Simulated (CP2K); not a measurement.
## Energy of Sn along an even scaling of the cell

System: Sn (I4₁/amd, 2 atoms in the cell).
Method: Kohn-Sham DFT of a periodic cell, PBEsol, GTH-PBE with UZH-TZVP basis, no spin polarisation (CP2K 2026.2).

The 6 runs differ only in the geometry, by an even scaling of the cell at fixed fractional positions. The structure derives from a Materials Project entry.

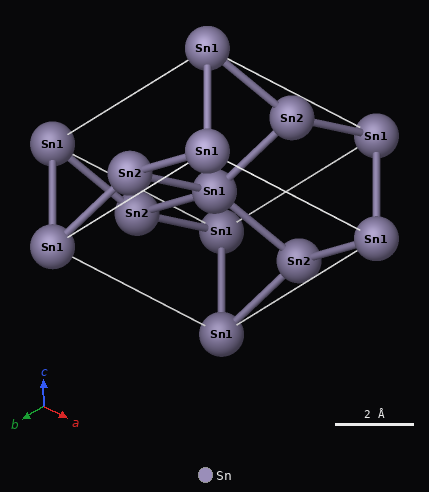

Figure 1. The structure of run 4 (ball-and-stick view of the cell 2 times as large as that of the calculation, set on its symmetry axes, seen at an oblique angle; atoms are numbered from 1 in the order of the input).

**Input of run 4**
```
&GLOBAL
  PROJECT sn_eos
  RUN_TYPE ENERGY_FORCE
  PRINT_LEVEL LOW
&END GLOBAL
&FORCE_EVAL
  METHOD QS
  STRESS_TENSOR ANALYTICAL
  &DFT
    BASIS_SET_FILE_NAME BASIS_MOLOPT_UZH
    POTENTIAL_FILE_NAME POTENTIAL_UZH
    WFN_RESTART_FILE_NAME previous-RESTART.kp
    &MGRID
      CUTOFF 450
      REL_CUTOFF 60
      NGRIDS 4
    &END MGRID
    &QS
      METHOD GPW
      EPS_DEFAULT 1.0E-10
    &END QS
    &KPOINTS
      SCHEME MONKHORST-PACK 9 9 9
      GAMMA_CENTERED T
      SYMMETRY T
      SYMMETRY_BACKEND SPGLIB
    &END KPOINTS
    &SCF
      SCF_GUESS RESTART
      EPS_SCF 1.0E-6
      MAX_SCF 100
      ADDED_MOS 10
      CHOLESKY OFF
      EPS_EIGVAL 1.0E-7
      &DIAGONALIZATION ON
        ALGORITHM STANDARD
      &END DIAGONALIZATION
      &MIXING ON
        METHOD BROYDEN_MIXING
        ALPHA 0.4
        BETA 1.5
        NBUFFER 8
      &END MIXING
      &SMEAR ON
        METHOD FERMI_DIRAC
        ELECTRONIC_TEMPERATURE [K] 580.226
      &END SMEAR
    &END SCF
    &XC
      &XC_FUNCTIONAL
        &GGA_X_PBE_SOL
        &END GGA_X_PBE_SOL
        &GGA_C_PBE_SOL
        &END GGA_C_PBE_SOL
      &END XC_FUNCTIONAL
    &END XC
    &PRINT
      &KPOINTS ON
      &END KPOINTS
      &MULLIKEN ON
      &END MULLIKEN
      &MO ON
        ENERGIES T
        OCCUPATION_NUMBERS T
        &EACH
          QS_SCF 0
        &END EACH
        ADD_LAST NUMERIC
      &END MO
    &END PRINT
  &END DFT
  &SUBSYS
    &CELL
      ABC 4.4844582622 4.4844582622 4.4844582623
      ALPHA_BETA_GAMMA 97.4046863280 97.4046863282 137.9231435349
      PERIODIC XYZ
    &END CELL
    &COORD
      Sn  0.0000000000 0.0000000000 0.0000000000
      Sn  2.2422291311 0.0000000000 2.0927618221
    &END COORD
    &KIND Sn
      BASIS_SET TZVP-MOLOPT-PBE-GTH-q4
      POTENTIAL GTH-PBE-q4
    &END KIND
    &PRINT
      &ATOMIC_COORDINATES ON
      &END ATOMIC_COORDINATES
      &CELL ON
      &END CELL
    &END PRINT
  &END SUBSYS
  &PRINT
    &FORCES ON
    &END FORCES
    &STRESS_TENSOR ON
    &END STRESS_TENSOR
  &END PRINT
&END FORCE_EVAL
```

Command:
```bash
OMP_NUM_THREADS=1 cp2k.psmp -i sn_eos.inp -o sn_eos.out
```

Run 5 has the same physical settings and fractional positions; its lattice vectors (Å) are:
```
   4.513579    0.000000    0.000000
  -3.350189    3.024670    0.000000
  -0.581695   -1.512335    4.212703
```

**Results, with one run withheld**

| run | volume per atom (Å³) | free energy per atom, from the lowest run given (meV) | pressure (GPa) |
| --- | --- | --- | --- |
| 1 | 25.991 | 42.46 | 5.86 |
| 2 | 26.544 | 24.92 | 4.34 |
| 3 | 27.097 | 12.33 | 2.98 |
| 4 | 28.203 | 0.00 | 0.67 |
| 5 | 28.756 | ? | ? |
| 6 | 29.309 | 2.01 | −1.19 |

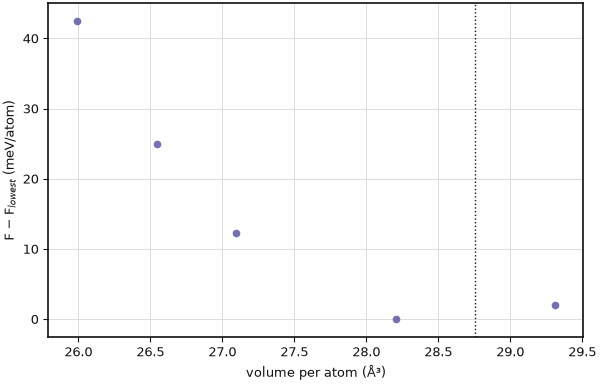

Figure 2. Free energy per atom of the runs given; the dotted line marks run 5.

What should run 5 give?

A cubic polynomial in V^(−2/3) (the Birch–Murnaghan form), fitted to the 5 runs given, misses them by under 0.01 meV per atom. With x = V^(−2/3) − 0.11006 Å⁻², it reads F = 7.5192 + 5418.9 x + 8.9209e+05 x² + 2.2327e+06 x³ (meV per atom). At run 5 it gives −0.60 meV per atom, and the run itself gives −0.60. The slope of the fit gives a pressure −dF/dV of −0.31 GPa there, and the run prints −0.31 GPa. The fit has its minimum at 28.576 Å³ per atom, where V d²F/dV² gives 49.7 GPa. Cell shape and fractional positions are held, so this is the stiffness under even scaling; the relaxed bulk modulus wasn't computed.

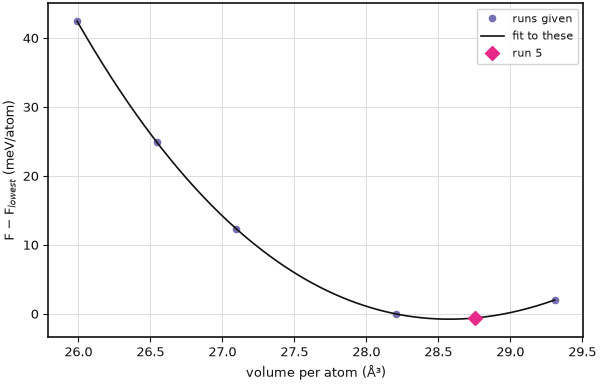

Figure 3. The fit and the withheld run.

**Some lines of the output (run 5)**
```
[...]
 CELL_REF| Volume [angstrom^3]:                                        57.512198
                        Smear method:                                FERMI_DIRAC
  Step     Update method      Time    Convergence         Total energy    Change
  Fermi energy:                                                 0.16930408513863
  Total energy:                                                -6.96860734337343
  Total energy (extrapolated to T->0):                         -6.96847053854039
 MO| E(Fermi):            0.169304 a.u.          4.606998 eV
 MO| Band gap:            0.225763 a.u.          6.143326 eV
 MO| Band gap:            0.198085 a.u.          5.390164 eV
 MO| Band gap:            0.238213 a.u.          6.482110 eV
 MO| Band gap:            0.083978 a.u.          2.285158 eV
 MO| Band gap:            0.107256 a.u.          2.918591 eV
 MO| Band gap:            0.062121 a.u.          1.690386 eV
 MO| Band gap:            0.049694 a.u.          1.352247 eV
```

Cost: 6 timed runs behind this (PBEsol single point; inputs of 2 atoms) took 23 to 47 s of wall time each (median 35 s), on one thread of Arm Neoverse V1. The hosts were shared, so the times are rough.
